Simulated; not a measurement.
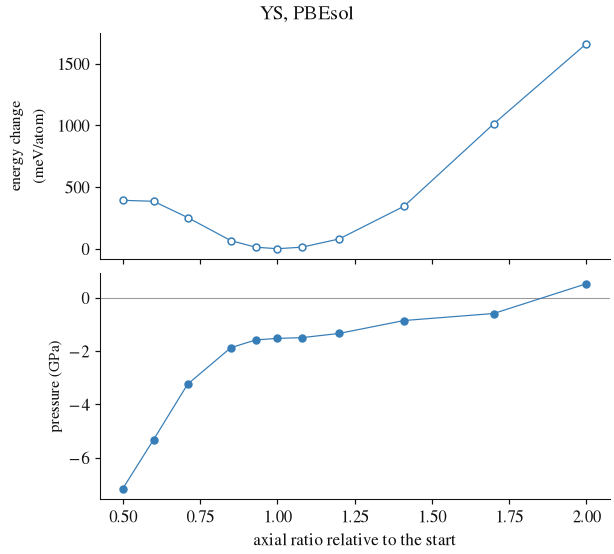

The figure shows the energy change and pressure against relative axial ratio for YS, space group Fm-3m (No. 225).

Cell as given: a = 3.880 Å, b = 3.880 Å, c = 3.880 Å, α = 60.00°, β = 60.00°, γ = 60.00°; 2 atoms.

How it was computed, with an electronic-structure code: deformation of a crystal at fixed volume, lengths along the axis scaled against those across it, fractional coordinates fixed, by plane-wave density functional theory with PAW datasets, free energies less that of the undisturbed cell, pressure positive in compression; scalar-relativistic. Level: PBEsol, no spin polarisation.

- wave cutoff: 420 eV
- k mesh: 16×16×16
- occupations: Gaussian
- smearing width: 0.15 eV
- k shift: (0, 0, 0) (mesh steps)
- start: as given
- path: trigonal
- axis direction: (0.5774, 0.5774, 0.5774) (Cartesian unit vector)

Tabulate the plotted points.

| axial ratio relative to the start | energy change (meV/atom) | pressure (GPa) |
| --- | --- | --- |
| 0.50 | 392 | −7.163 |
| 0.60 | 384 | −5.320 |
| 0.71 | 253 | −3.243 |
| 0.85 | 66 | −1.873 |
| 0.93 | 13 | −1.585 |
| 1.00 | 0 | −1.525 |
| 1.08 | 13 | −1.498 |
| 1.20 | 79 | −1.340 |
| 1.41 | 344 | −0.856 |
| 1.70 | 1011 | −0.593 |
| 2.00 | 1661 | 0.523 |

Limits of the calculation: no spin polarisation, a magnetic state may lie lower; reference crystal is not relaxed.

Time and hardware: 11 of the runs behind this (PBEsol single point; inputs of 2 atoms) took 4.4 to 18 s of wall time each (median 11 s), on one thread of Arm Neoverse V1. Launch command: `dft run input.yaml --threads 1 --pin off --max-ram 2560MiB --backend cpu --events-out ev --progress --plain --runs-dir out`. The hosts were shared, and the program was a development build.
